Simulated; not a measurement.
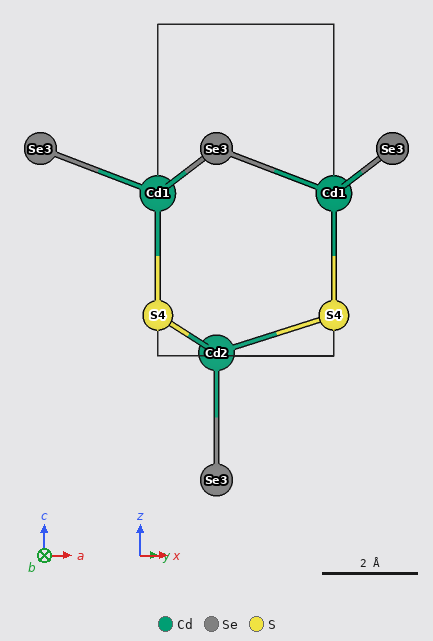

Energy scan for solid Cd$_{2}$SeS (P3m1), in which the ratio of the cell's length along z to its lengths across, counted as 1 for the reference, is changed at fixed volume (a c/a path), with the atoms kept at their fractional coordinates. x, y and z are the Cartesian axes of the input. The picture shows the reference cell. A ball-and-stick model of the cell of the calculation, repeated 1 × 2 × 1 with one cell outlined, seen along the b axis.

All numbers below come from DFT PBE, scalar-relativistic, plane waves, PAW. Set-up: plane-wave cutoff 420 eV; k-point mesh 9 × 9 × 4; occupations gaussian; smearing width 0.05 eV; no spin polarisation. Energies (free energies at the smearing named) are counted from the cell as listed in its source, which wasn't relaxed.

Input
```yaml
crystal:
  lattice:
    - [4.2976524075, 0.0, 0.0]
    - [-2.1488262038, 3.7218761616, 0.0]
    - [0.0, 0.0, 7.0078730001]
  atoms:
    - { symbol: Cd, position: [0.0, 0.0, 0.490227] }
    - { symbol: Cd, position: [0.3333333333, 0.6666666667, 0.009644] }
    - { symbol: Se, position: [0.3333333333, 0.6666666667, 0.625746] }
    - { symbol: S, position: [0.0, 0.0, 0.122382] }
basis:
  ecutwfc: 420
kpoints:
  mp_grid: { grid: [9, 9, 4] }
hamiltonian:
  xc: pbe
scf:
  occupations: { method: gaussian, width: 0.05 }
output:
  forces: true
  stress: true
  eigenvalues: true
```

Q: Predict the energy profile (the relative ratio: 0.85, 0.92, 0.96, 1.00, 1.10, 1.20).

A:
```tsv
axial ratio over its reference value	energy change (meV/atom)
0.85	149.2
0.92	36.0
0.96	8.3
1.00	0.0
1.10	37.9
1.20	127.4
```

The lowest computed point lies at the relative ratio 1.00 (0.0 meV/atom). The end points stand at 149.2 meV/atom (0.85) and 127.4 meV/atom (1.20). The distortion keeps the space group P3m1. At the relative ratio 1.20 the cell of the drawing goes a 4.298 → 4.044 Å, b 4.298 → 4.044 Å, c 7.008 → 7.914 Å.

As a plot:

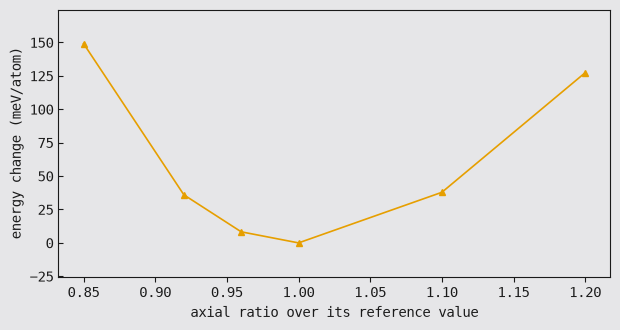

Time and hardware: 6 of the runs behind this (PBE single point; inputs of 4 atoms) took 11 to 14 s of wall time each (median 13 s), on one thread (processor not recorded). The program was a development build.
